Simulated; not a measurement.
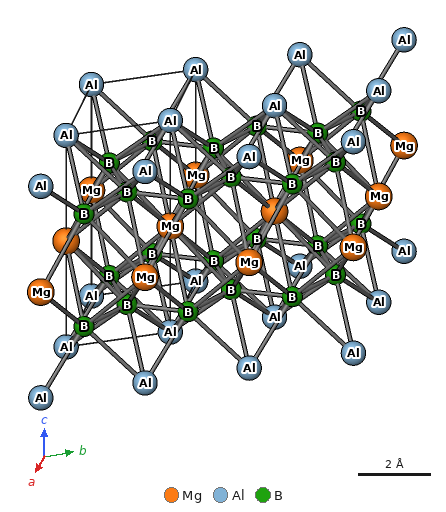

A crystal of MgAlB4 (set up in P6/mmm), before the relaxation. A ball-and-stick model of the cell of the calculation, repeated 2 × 3 × 1 with one cell outlined, seen from a free direction.

Level of theory: DFT PBE, scalar-relativistic, plane waves, PAW.

Input file:
```yaml
crystal:
  lattice:
    - [3.02732205, 0.0, 0.0]
    - [-1.51366103, 2.62173796, 0.0]
    - [0.0, 0.0, 6.72194195]
  atoms:
    - { symbol: Mg, position: [0.0, 0.0, 0.5] }
    - { symbol: Al, position: [0.0, 0.0, 0.0] }
    - { symbol: B, position: [0.66666669, 0.33333334, 0.23369201] }
    - { symbol: B, position: [0.33333334, 0.66666669, 0.76630801] }
    - { symbol: B, position: [0.33333334, 0.66666669, 0.23369201] }
    - { symbol: B, position: [0.66666669, 0.33333334, 0.76630801] }
basis:
  ecutwfc: 420
kpoints:
  mp_grid: { grid: [15, 15, 6] }
hamiltonian:
  xc: pbe
scf:
  occupations: { method: gaussian, width: 0.1 }
output:
  forces: true
  stress: true
  eigenvalues: true
  write_density: true
  write_potential: true
  elf: true
  volumetric_format: npy
relax:
  adjacent_minimum: "off"
  f_tol: 0.01
  max_steps: 80
  cell: { stress_tol: 0.05 }
```

Run as
```bash
dft run input.yaml --threads 1 --pin off --max-ram 2048MiB --backend cpu --events-out ev --progress --plain --runs-dir out
```

### What does the optimiser find from here?

The atoms keep their places relative to the cell (all moves are under 0.005 Å). The drawn cell changes as follows: a = b 3.027 → 3.040 Å (+0.4 %), c 6.722 → 6.747 Å (+0.4 %); the volume changes by +1.2 %. Near-neighbour distances that change, for instance: Al2–B3 2.350 → 2.360 Å, Mg1–B3 2.502 → 2.511 Å, B3–B5 1.748 → 1.755 Å. The space group stays P6/mmm (No. 191). After 4 accepted moves (5 points after the start) the energy has fallen by 0.8 meV per atom. Largest force component: 0.021 eV/Å at the start, 0.0037 eV/Å at the end. Pressure: 2.27 GPa at the start and 0.01 GPa at the end. At 1 point the geometry stayed and the basis and grid were re-selected for the new cell (energy shift of 0.2 meV per atom at most each time).

Step by step:

```tsv
step	E − E(0), meV/atom	largest force component, eV/Å	pressure, GPa	volume, Å³/atom	note
0	0.00	0.0206	2.27	8.892	
1	-0.57	0.0172	0.87	8.957	
2	-0.61	0.0074	-0.05	9.006	
3	-0.63	0.0007	-0.05	9.002	
4	-0.63	0.0035	-0.01	9.002	
5	-0.79	0.0037	0.01	9.002	same geometry, new basis
```

The PBE cell relaxation behind this (6 atoms in its input) took 41 s of wall time on one thread of Arm Neoverse V1, with a peak memory of 0.39 GiB. The host was shared, and the program was a development build.
